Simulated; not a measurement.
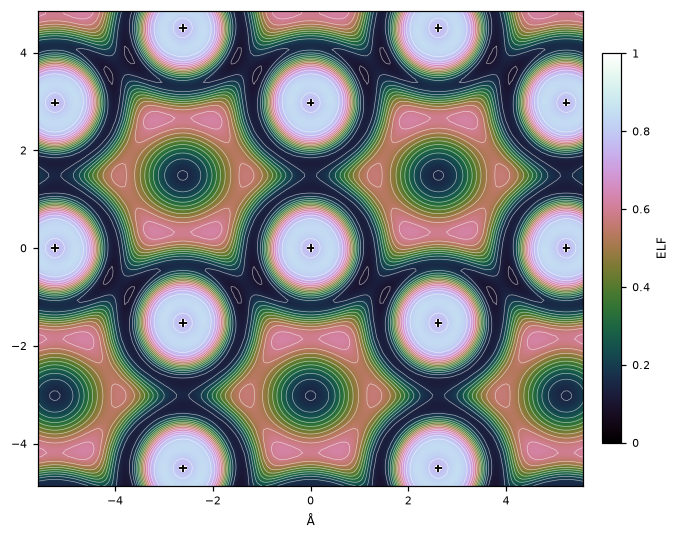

The ELF on a plane through atoms (crosses mark nuclei in the plane).

Theory: DFT r2SCAN, scalar-relativistic, plane waves, PAW.

Candidates:
A. KBr, a = 4.60 Å, b = 4.71 Å, c = 6.58 Å, α = 90.00°, β = 90.00°, γ = 90.00°. Space group Immm; changed on purpose from its base cell (strain +0.0250 x Voigt [0, 0, 0, 0, 1, 0], atoms carried along).
B. Hf2Ni, a = 6.37 Å, b = 6.37 Å, c = 5.23 Å, α = 90.00°, β = 90.00°, γ = 90.00°. Space group I4/mcm; computed without spin polarisation.

### Which candidate gave the map?

Candidate B: Hf2Ni on the (110) plane of the conventional cell, which holds Hf. Hf–Hf (2.98 Å): the ELF is about 0.15 at the midpoint (no localised pair shows between them). Hf–Hf (3.03 Å): the ELF is about 0.15 at the midpoint; no shared electron pair shows on this line.

Wall-clock times: r2SCAN single point (2 atoms), 8.3 s on one thread of Arm Neoverse V1; r2SCAN cell relaxation (6 atoms), 8.8 min on one thread of Arm Neoverse V2. This isn't a like-for-like benchmark. The hosts were shared with other jobs. The program was a development build.
